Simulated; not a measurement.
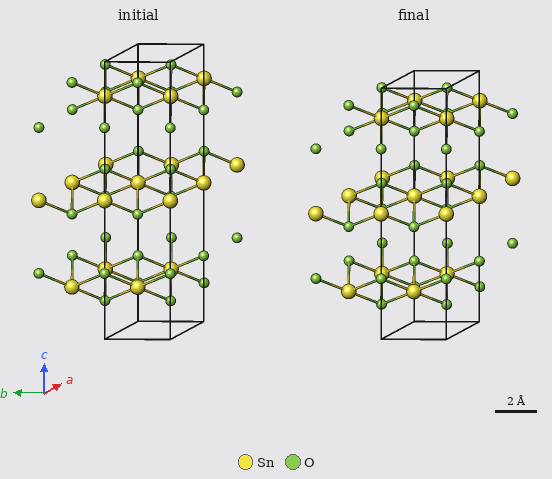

The structure of a crystal of SnO₂ (set up in R-3m) (coarse preliminary run) before (left) and after (right) a relaxation, at one scale.

The picture is a ball-and-stick view of the conventional cell (3 times the calculation's cell), repeated 2 × 2 × 1 with one cell outlined, seen from a free direction. Lengths and directions refer to the drawn axes.

Method: DFT r2SCAN, scalar-relativistic, plane waves, PAW. (plane-wave cutoff 500 eV; k-point mesh 6 × 6 × 6; occupations gaussian; smearing width 0.1 eV; no spin polarisation; cell and atoms relaxed; force threshold 0.05 eV/Å; at most 80 steps)

Summarise the run.

After 4 accepted moves (5 points after the start) the energy has fallen by 21.8 meV per atom. Largest force component: 0.63 eV/Å at the start, 0.0026 eV/Å at the end. The pressure goes from −7.18 to 0.12 GPa. At 1 point the geometry stayed and the basis and grid were re-selected for the new cell (energy shift of 0.8 meV per atom at most each time). The largest moves relative to the cell, 0.056 Å, are those of O atoms. Sn stays in place. The drawn cell changes as follows: a = b 3.234 → 3.209 Å (−0.8 %), c 14.402 → 13.026 Å (−9.5 %); the volume changes by −10.9 %. Some distances before and after: O–Sn 2.125 → 2.093 Å. The space group stays R-3m (No. 166).

Limits of the set-up: without a dispersion correction the spacing of layers or molecules that only dispersion holds together is unreliable.

Timing: a run of the r2SCAN cell relaxation behind this (3 atoms in its input) took 32 s of wall time on one thread of virtual AMD Turin (Zen 5), with a peak memory of 0.47 GiB. The command was `dft run input.yaml --threads 1 --pin off --max-ram 2560MiB --backend cpu --events-out ev --progress --plain --runs-dir out`. The host was shared, and the program was a development build.
